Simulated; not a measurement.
YCl

The calculation's input:

```
crystal:
  lattice:
    - [0.0, 2.7438596514, 2.7438596514]
    - [2.7438596514, 0.0, 2.7438596514]
    - [2.7438596514, 2.7438596514, 0.0]
  atoms:
    - { symbol: "Y", position: [0.5, 0.5, 0.5] }
    - { symbol: Cl, position: [0.0, 0.0, 0.0] }
basis:
  ecutwfc: 500
kpoints:
  mp_grid: { grid: [14, 14, 14] }
hamiltonian:
  xc: r2scan
scf:
  occupations: { method: gaussian, width: 0.1 }
output:
  forces: true
  stress: true
  eigenvalues: true
  write_density: true
  write_potential: true
  elf: true
  volumetric_format: npy
relax:
  adjacent_minimum: "off"
  f_tol: 0.01
  max_steps: 60
  cell: { stress_tol: 0.1 }
```

Run with:

```sh
dft run input.yaml --threads 1 --pin off --max-ram 2560MiB --backend cpu --events-out ev --progress --plain --runs-dir out
```

Below, planes, directions and counts refer to the conventional cell (a = 5.55 Å, b = 5.55 Å, c = 5.55 Å, α = 90.00°, β = 90.00°, γ = 90.00°).

The fields are those of the run's last geometry, not of the input's.

Space group Fm-3m.

All numbers below come from DFT r2SCAN, scalar-relativistic, plane waves, PAW.

In a PAW calculation such maps are meaningful between the atoms, not at the nuclei.

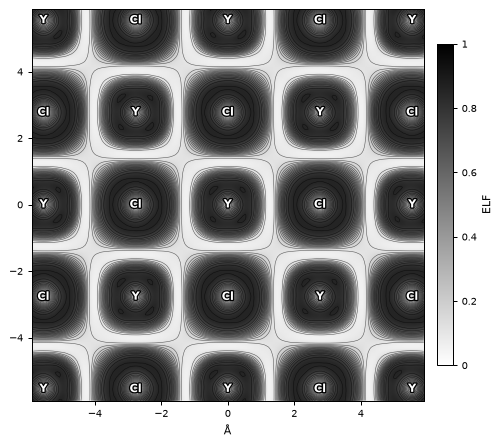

Figure 1. ELF on the (001) plane of the conventional cell.

### Describe what can be read from this map.

The section cuts through Y and Cl sites. Y–Cl (2.77 Å): the ELF peaks at about 0.85 in the valence shell of Cl, 0.7 Å from its nucleus, and drops to about 0.05 between the two atoms (no localised pair shows between them). The features right at Y lie inside the PAW spheres, where the map follows smoothed inner orbitals and isn't to be read closely.

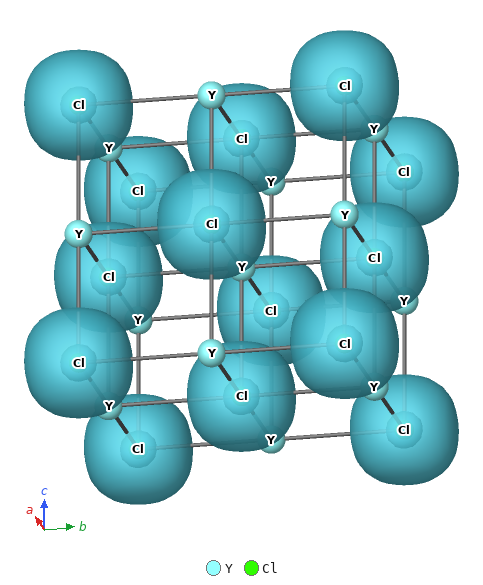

Figure 2. Isosurface of the electron localisation function at 0.65 (cyan), seen at an oblique angle. Only the valence region is drawn (cores and ρ < 0.01 e/Å³ removed). Sticks mark near contacts.

### Where are the electrons localised?

The ELF exceeds this value in four regions wrapped around Cl (the valence shell of each), counted in one cell of 8 atoms. Any copies at cell faces, edges or corners count once.

### Does the calculation give a band gap?

It has no gap at the Fermi level in this calculation.

The r2SCAN cell relaxation behind this (2 atoms in its input) took 31 s of wall time on one thread of Arm Neoverse V2, with a peak memory of 0.52 GiB. The host was shared with other jobs. The program was a development build.
